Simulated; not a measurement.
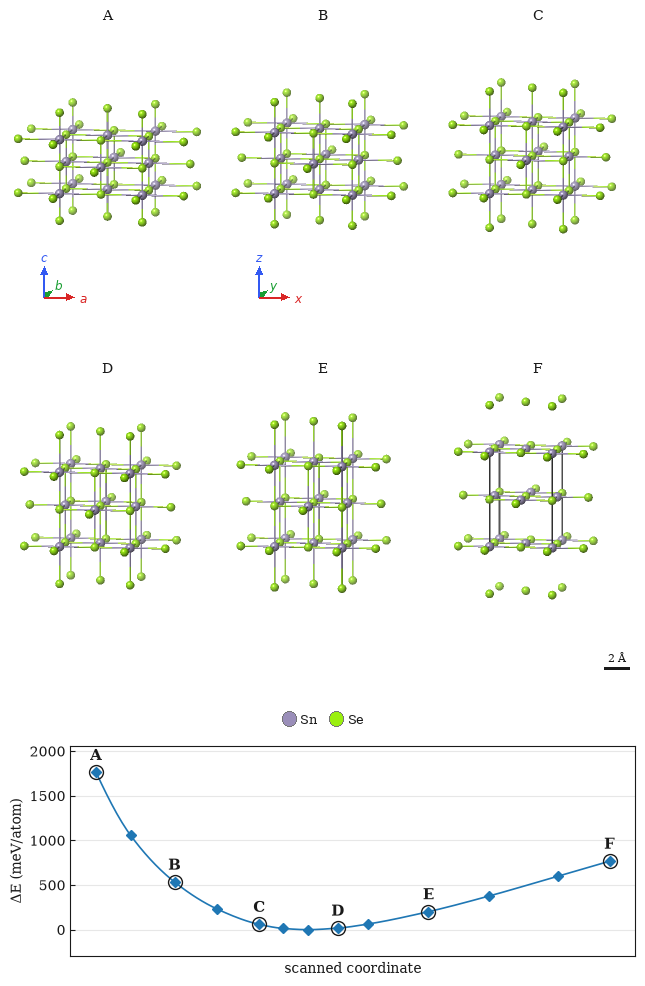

A scan of crystalline SnSe (Fm-3m) along one coordinate. x, y and z are the Cartesian axes of the input. Style: ball-and-stick. Shown: the conventional cell (4 times the calculation's cell), along the b axis, with a slight tilt. Lengths and directions refer to the drawn axes.

Method: DFT LDA, scalar-relativistic, plane waves, PAW. (plane-wave cutoff 420 eV; k-point mesh 10 × 10 × 10; occupations gaussian; smearing width 0.05 eV; no spin polarisation). Energies (free energies at the smearing named) are counted from the relaxed crystal.

> Which coordinate changes from frame to frame?

The ratio of the cell's length along z to its lengths across, counted as 1 for the reference, is changed at fixed volume (a tetragonal or Bain path), with the atoms kept at their fractional coordinates. In the frames the relative ratio is 0.65 (A), 0.78 (B), 0.92 (C), 1.05 (D), 1.20 (E), 1.50 (F). The lowest computed point lies at the relative ratio 1.00 (0 meV/atom). At the ends of the scan the energy is 1761 meV/atom (0.65) and 767 meV/atom (1.50). The distortion takes the space group from Fm-3m to I4/mmm. At the relative ratio 1.50 the cell of the drawing goes a 5.893 → 5.148 Å, b 5.893 → 5.148 Å, c 5.893 → 7.722 Å. The band gap on the mesh, 0.44 eV in the reference, closes at 0.65, 0.707, 0.78, 0.85, 1.10, 1.20, 1.30, 1.414, 1.50.

Cost: 13 of the runs behind this (LDA single point; inputs of 2 atoms) needed 7.9 to 15 s of wall time each (median 12 s), on one thread of Intel Xeon at 2.5 GHz (Skylake/Cascade Lake). Launch command: `dft run input.yaml --threads 1 --pin off --max-ram 2560MiB --backend cpu --events-out ev --progress --plain --runs-dir out`. The hosts were shared, so the times are rough. The program was a development build.
